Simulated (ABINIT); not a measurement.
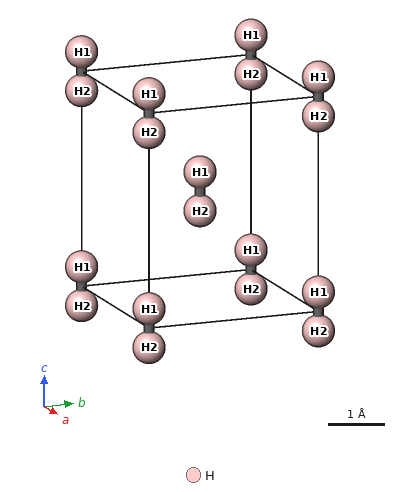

*The input geometry (ball-and-stick view of the cell 2 times as large as that of the calculation, set on its symmetry axes, seen slightly off an axis; atoms are numbered from 1 in the order of the input). An atom can appear more than once, as a periodic image.*

## Dielectric calculation of H (part 1 of 2)

H (I4/mmm, 2 atoms in the cell), computed with Kohn-Sham DFT of a periodic cell, LDA, PseudoDojo NC SR LDA v0.4.1 standard, no spin polarisation (ABINIT 10.8.3).

The structure derives from a Materials Project entry. The geometry was changed: volume scaled by 0.92.

Input
```
# Datasets
ndtset 3

# Pseudopotentials
pp_dirpath "./"
pseudos "H.upf"

# Structure
acell 3.0694220585 3.0694220585 3.0694220585 Angstrom
rprim
    -0.5359860890     0.5359860890     0.6522559503
     0.5359860890    -0.5359860890     0.6522559503
     0.5359860890     0.5359860890    -0.6522559503
ntypat 1
znucl 1
natom 2
typat 1 1
chkprim 0
chksymtnons 0
tolsym 1.0e-6
xred
   0.0901377100   0.0901377100            0.0
   0.9098622900   0.9098622900            0.0

# Plane-wave basis
ecut 18.2

# k points
ngkpt 12 12 12
nshiftk 1
shiftk 0.0 0.0 0.0

# Exchange and correlation
ixc 7

# Bands and occupations
nband 1
occopt 1

# SCF cycle
nstep 80
diemac 6.0
nline 2

# Output
prteig 0
prtebands 0
prtwf 0
prtden 0
prtpot 0

# Dataset 1: ground state
kptopt1 1
tolvrs1 1.0e-15
prtwf1 1

# Dataset 2: derivatives of the wave functions by k
iscf2 -3
rfelfd2 2
rfdir2 1 1 1
getwfk2 1
kptopt2 2
nqpt2 1
qpt2 0.0 0.0 0.0
tolwfr2 1.0e-18
prtwf2 1

# Dataset 3: response at q = 0 to electric field
rfelfd3 3
rfdir3 1 1 1
getwfk3 1
getddk3 2
kptopt3 2
nqpt3 1
qpt3 0.0 0.0 0.0
tolvrs3 1.0e-7
```

File mrgddb.in
```
merged_DDB
H
2
runo_DS1_DDB
runo_DS3_DDB
```

File anaddb.abi
```
ddb_filepath "merged_DDB"
output_file "anaddb.abo"
outdata_prefix "ana"
asr 2
chneut 1
dipdip 1
dieflag 2
enunit 0
```

Run on 1 thread of Intel Xeon (Granite Rapids), 32 GiB of memory available, shared host.

Command:
```bash
abinit run.abi > log 2>&1
mrgddb < mrgddb.in > mrgddb.log 2>&1
anaddb anaddb.abi > anaddb.log 2>&1
```

The program's output
```
.Version 10.8.3 of ABINIT
 DATASET    1 : space group I4/m m m (#139); Bravais tI (body-center tetrag.)
================================================================================
 Values of the parameters that define the memory need for DATASET  1.
     intxc =       0    ionmov =       0      iscf =       7    lmnmax =       3
     lnmax =       3     mgfft =      24  mpssoang =       2    mqgrid =    3001
     natom =       2  nloc_mem =       1    nspden =       1   nspinor =       1
    nsppol =       1      nsym =      16    n1xccc =       0    ntypat =       1
    occopt =       1   xclevel =       1
       mpw =         554          nfft =       13824          nkpt =         163
================================================================================
================================================================================

 DATASET    2 : space group I4/m m m (#139); Bravais tI (body-center tetrag.)
================================================================================
 Values of the parameters that define the memory need for DATASET  2 (RF).
     intxc =       0      iscf =      -3    lmnmax =       3     lnmax =       3
     mgfft =      24  mpssoang =       2    mqgrid =    3001     natom =       2
  nloc_mem =       1    nspden =       1   nspinor =       1    nsppol =       1
      nsym =      16    n1xccc =       0    ntypat =       1    occopt =       1
   xclevel =       1
      nfft =       13824          nkpt =         868
================================================================================
================================================================================

 DATASET    3 : space group I4/m m m (#139); Bravais tI (body-center tetrag.)
================================================================================
 Values of the parameters that define the memory need for DATASET  3 (RF).
     intxc =       0      iscf =       7    lmnmax =       3     lnmax =       3
     mgfft =      24  mpssoang =       2    mqgrid =    3001     natom =       2
  nloc_mem =       1    nspden =       1   nspinor =       1    nsppol =       1
      nsym =      16    n1xccc =       0    ntypat =       1    occopt =       1
   xclevel =       1
      nfft =       13824          nkpt =         868
================================================================================
================================================================================

--------------------------------------------------------------------------------
------------- Echo of variables that govern the present computation ------------
--------------------------------------------------------------------------------
 -outvars: echo values of preprocessed input variables --------
            acell      5.8003670554E+00  5.8003670554E+00  5.8003670554E+00 Bohr
              amu      1.00794000E+00
          chkprim           0
      chksymtnons           0
           diemac      6.00000000E+00
             ecut      1.82000000E+01 Hartree
           getddk1          0
           getddk2          0
           getddk3          2
           getwfk1          0
           getwfk2          1
           getwfk3          1
             iscf1          7
             iscf2         -3
             iscf3          7
                       outvar_i_n : Printing only first  50 k-points.
              ixc           7
           jdtset        1    2    3
                       outvar_i_n : Printing only first  50 k-points.
           kptopt1          1
           kptopt2          2
           kptopt3          2
         kptrlatt       12    0    0      0   12    0      0    0   12
          kptrlen      6.96044047E+01
            natom           2
            nband1          1
            nband2          1
            nband3          1
           ndtset           3
            ngfft          24      24      24
             nkpt1        163
             nkpt2        868
             nkpt3        868
            nline           2
             nqpt1          0
             nqpt2          1
             nqpt3          1
            nstep          80
             nsym          16
           ntypat           1
        optdriver1          0
        optdriver2          1
        optdriver3          1
           prtden           0
        prtebands           0
           prteig           0
            prtwf1          1
            prtwf2          1
            prtwf3          0
           rfelfd1          0
           rfelfd2          2
           rfelfd3          3
            rprim     -5.3598608900E-01  5.3598608900E-01  6.5225595030E-01
                       5.3598608900E-01 -5.3598608900E-01  6.5225595030E-01
                       5.3598608900E-01  5.3598608900E-01 -6.5225595030E-01
          spgroup         139
           tolsym      1.00000000E-06
           tolvrs1     1.00000000E-15
           tolvrs2     0.00000000E+00
           tolvrs3     1.00000000E-07
           tolwfr1     0.00000000E+00
           tolwfr2     1.00000000E-18
           tolwfr3     0.00000000E+00
            typat      1  1
                       outvars : Printing only first  50 k-points.
           xangst      8.2634994279E-19 -1.0670511202E-17  3.6092018858E-01
                       4.2436512492E-17 -1.4180481358E-16  3.6431774147E+00
            xcart      1.5615750760E-18 -2.0164343796E-17  6.8204030972E-01
                       8.0193386348E-17 -2.6797226100E-16  6.8846075419E+00
             xred      9.0137710000E-02  9.0137710000E-02 -2.9918415943E-18
                       9.0986229000E-01  9.0986229000E-01 -3.0200055496E-17
            znucl        1.00000

================================================================================

 chkinp: Checking input parameters for consistency, jdtset=   1.

 chkinp: Checking input parameters for consistency, jdtset=   2.

 chkinp: Checking input parameters for consistency, jdtset=   3.

================================================================================
== DATASET  1 ==================================================================

--- !DatasetInfo
iteration_state: {dtset: 1, }
dimensions: {natom: 2, nkpt: 163, mband: 1, nsppol: 1, nspinor: 1, nspden: 1, mpw: 554, }
cutoff_energies: {ecut:  18.2, pawecutdg:  -1.0, }
electrons: {nelect:   2.00000000E+00, charge:   0.00000000E+00, occopt:   1.00000000E+00, tsmear:   1.00000000E-02, }
meta: {optdriver: 0, ionmov: 0, optcell: 0, iscf: 7, paral_kgb: 0, }
...

 Exchange-correlation functional for the present dataset will be:
  LDA: Perdew-Wang 92 LSD fit to Ceperley-Alder data - ixc=7
  J.P.Perdew and Y.Wang, PRB 45, 13244 (1992)

 Real(R)+Recip(G) space primitive vectors, cartesian coordinates (Bohr,Bohr^-1):
 R(1)= -3.1089161  3.1089161  3.7833239  G(1)=  0.0000000  0.1608278  0.1321589
 R(2)=  3.1089161 -3.1089161  3.7833239  G(2)=  0.1608278  0.0000000  0.1321589
 R(3)=  3.1089161  3.1089161 -3.7833239  G(3)=  0.1608278  0.1608278  0.0000000
 Unit cell volume ucvol=  1.4626874E+02 bohr^3
 Angles (23,13,12)=  1.15178379E+02  1.15178379E+02  9.85761848E+01 degrees

 getcut: wavevector=  0.0000  0.0000  0.0000  ngfft=  24  24  24
         ecut(hartree)=     18.200   => boxcut(ratio)=   2.15488

--- Pseudopotential description ------------------------------------------------
- pspini: atom type   1  psp file is ./H.upf
   1.00000   1.00000  180309                  znucl, zion, pspdat
12 -1012 1 -1 1180                            pspcod,pspxc,lmax,lloc,mmax
     nproj     2     1

   1.41759466E+00                                ecore*ucvol(ha*bohr**3)
--------------------------------------------------------------------------------

================================================================================

--- !BeginCycle
iteration_state: {dtset: 1, }
solver: {iscf: 7, nstep: 80, nline: 2, wfoptalg: 0, }
tolerances: {tolvrs: 1.00E-15, }
...

     iter   Etot(hartree)      deltaE(h)  residm     vres2
 ETOT  1  -1.1284519098333    -1.128E+00 1.070E-02 1.599E+01
 ETOT  2  -1.1355900223103    -7.138E-03 2.518E-05 8.772E-02
 ETOT  3  -1.1356071629123    -1.714E-05 1.617E-06 8.452E-03
 ETOT  4  -1.1356083742724    -1.211E-06 9.000E-08 2.301E-05
 ETOT  5  -1.1356083796412    -5.369E-09 3.027E-09 4.972E-07
 ETOT  6  -1.1356083798210    -1.798E-10 1.352E-10 1.397E-08
 ETOT  7  -1.1356083798363    -1.527E-11 6.655E-12 1.085E-09
 ETOT  8  -1.1356083798372    -9.375E-13 4.991E-13 1.374E-11
 ETOT  9  -1.1356083798372     8.438E-15 2.736E-14 5.823E-13
 ETOT 10  -1.1356083798372    -8.660E-15 1.437E-15 4.539E-14
 ETOT 11  -1.1356083798373    -6.839E-14 6.957E-17 5.500E-16

 At SCF step   11       vres2   =  5.50E-16 < tolvrs=  1.00E-15 =>converged.

 Cartesian components of stress tensor (hartree/bohr^3)
  sigma(1 1)=  9.30340343E-05  sigma(3 2)=  0.00000000E+00
  sigma(2 2)=  9.30340343E-05  sigma(3 1)=  0.00000000E+00
  sigma(3 3)= -2.47397933E-04  sigma(2 1)=  0.00000000E+00

--- !ResultsGS
iteration_state: {dtset: 1, }
comment   : Summary of ground state results
lattice_vectors:
- [ -3.1089161,   3.1089161,   3.7833239, ]
- [  3.1089161,  -3.1089161,   3.7833239, ]
- [  3.1089161,   3.1089161,  -3.7833239, ]
lattice_lengths: [   5.80037,    5.80037,    5.80037, ]
lattice_angles: [115.178, 115.178,  98.576, ] # degrees, (23, 13, 12)
lattice_volume:   1.4626874E+02
convergence: {deltae: -6.839E-14, res2:  5.500E-16, residm:  6.957E-17, diffor: null, }
etotal    :  -1.13560838E+00
entropy   :   0.00000000E+00
fermie    :  -2.86671504E-01
cartesian_stress_tensor: # hartree/bohr^3
- [  9.30340343E-05,   0.00000000E+00,   0.00000000E+00, ]
- [  0.00000000E+00,   9.30340343E-05,   0.00000000E+00, ]
- [  0.00000000E+00,   0.00000000E+00,  -2.47397933E-04, ]
pressure_GPa:   6.0146E-01
xred      :
- [  9.0138E-02,   9.0138E-02,  -2.9918E-18,  H]
- [  9.0986E-01,   9.0986E-01,  -3.0200E-17,  H]
cartesian_forces: # hartree/bohr
- [ -1.39133202E-18,  -8.33022592E-18,   3.79034901E-02, ]
- [  1.39133202E-18,   8.33022592E-18,  -3.79034901E-02, ]
force_length_stats: {min:   3.79034901E-02, max:   3.79034901E-02, mean:   3.79034901E-02, }
...

 Integrated electronic density in atomic spheres:
 ------------------------------------------------
 Atom  Sphere_radius  Integrated_density
    1        2.00000          1.49275592
    2        2.00000          1.49275592
================================================================================

 ----iterations are completed or convergence reached----

 Mean square residual over all n,k,spin=   15.833E-18; max=  69.573E-18
 reduced coordinates (array xred) for    2 atoms
       0.090137710000      0.090137710000     -0.000000000000
       0.909862290000      0.909862290000     -0.000000000000
 rms dE/dt=  1.4340E-01; max dE/dt=  1.4340E-01; dE/dt below (all hartree)
    1      -0.143401180913     -0.143401180913      0.143401180913
    2       0.143401180913      0.143401180913     -0.143401180913

 cartesian coordinates (angstrom) at end:
    1      0.00000000000000    -0.00000000000000     0.36092018857591
    2      0.00000000000000    -0.00000000000000     3.64317741470149

 cartesian forces (hartree/bohr) at end:
    1     -0.00000000000000    -0.00000000000000     0.03790349008580
    2      0.00000000000000     0.00000000000000    -0.03790349008580
 frms,max,avg= 2.1883590E-02 3.7903490E-02   0.000E+00  0.000E+00  0.000E+00 h/b

 cartesian forces (eV/Angstrom) at end:
    1     -0.00000000000000    -0.00000000000000     1.94907582610208
    2      0.00000000000000     0.00000000000000    -1.94907582610208
 frms,max,avg= 1.1252995E+00 1.9490758E+00   0.000E+00  0.000E+00  0.000E+00 e/A
 length scales=  5.800367055385  5.800367055385  5.800367055385 bohr
              =  3.069422058500  3.069422058500  3.069422058500 angstroms
 Fermi (or HOMO) energy (hartree) =  -0.28667   Average Vxc (hartree)=  -0.22490
 Eigenvalues (hartree) for nkpt= 163  k points:
 kpt#   1, nband=  1, wtk=  0.00058, kpt=  0.0000  0.0000  0.0000 (reduced coord)
  -0.39288
 prteigrs : prtvol=0 or 1, do not print more k-points.

--- !EnergyTerms
iteration_state     : {dtset: 1, }
comment             : Components of total free energy in Hartree
kinetic             :  1.08656372142918E+00
hartree             :  3.56163646627533E-01
xc                  : -6.60015396944332E-01
Ewald energy        : -3.37349774154000E-01
psp_core            :  9.69171333611856E-03
local_psp           : -1.40168253773503E+00
non_local_psp       : -1.88979752396740E-01
total_energy        : -1.13560837983727E+00
total_energy_eV     : -3.09014782479246E+01
band_energy         : -6.53848445339784E-01
...

 Cartesian components of stress tensor (hartree/bohr^3)
  sigma(1 1)=  9.30340343E-05  sigma(3 2)=  0.00000000E+00
  sigma(2 2)=  9.30340343E-05  sigma(3 1)=  0.00000000E+00
  sigma(3 3)= -2.47397933E-04  sigma(2 1)=  0.00000000E+00

-Cartesian components of stress tensor (GPa)         [Pressure=  6.0146E-01 GPa]
- sigma(1 1)=  2.73715579E+00  sigma(3 2)=  0.00000000E+00
- sigma(2 2)=  2.73715579E+00  sigma(3 1)=  0.00000000E+00
- sigma(3 3)= -7.27869849E+00  sigma(2 1)=  0.00000000E+00

================================================================================
== DATASET  2 ==================================================================

--- !DatasetInfo
iteration_state: {dtset: 2, }
dimensions: {natom: 2, nkpt: 868, mband: 1, nsppol: 1, nspinor: 1, nspden: 1, mpw: 554, }
cutoff_energies: {ecut:  18.2, pawecutdg:  -1.0, }
electrons: {nelect:   2.00000000E+00, charge:   0.00000000E+00, occopt:   1.00000000E+00, tsmear:   1.00000000E-02, }
meta: {optdriver: 1, rfelfd: 2, }
...

 mkfilename : getwfk/=0, take file _WFK from output of DATASET   1.

 Exchange-correlation functional for the present dataset will be:
  LDA: Perdew-Wang 92 LSD fit to Ceperley-Alder data - ixc=7
  J.P.Perdew and Y.Wang, PRB 45, 13244 (1992)

 Real(R)+Recip(G) space primitive vectors, cartesian coordinates (Bohr,Bohr^-1):
 R(1)= -3.1089161  3.1089161  3.7833239  G(1)=  0.0000000  0.1608278  0.1321589
 R(2)=  3.1089161 -3.1089161  3.7833239  G(2)=  0.1608278  0.0000000  0.1321589
 R(3)=  3.1089161  3.1089161 -3.7833239  G(3)=  0.1608278  0.1608278  0.0000000
 Unit cell volume ucvol=  1.4626874E+02 bohr^3
 Angles (23,13,12)=  1.15178379E+02  1.15178379E+02  9.85761848E+01 degrees
 setup1 : take into account q-point for computing boxcut.
```

Run time: the ABINIT run behind this (2 atoms in its input) took 22 s of wall time on one thread of Intel Xeon 6975P-C (Granite Rapids). The machine was shared with other jobs.
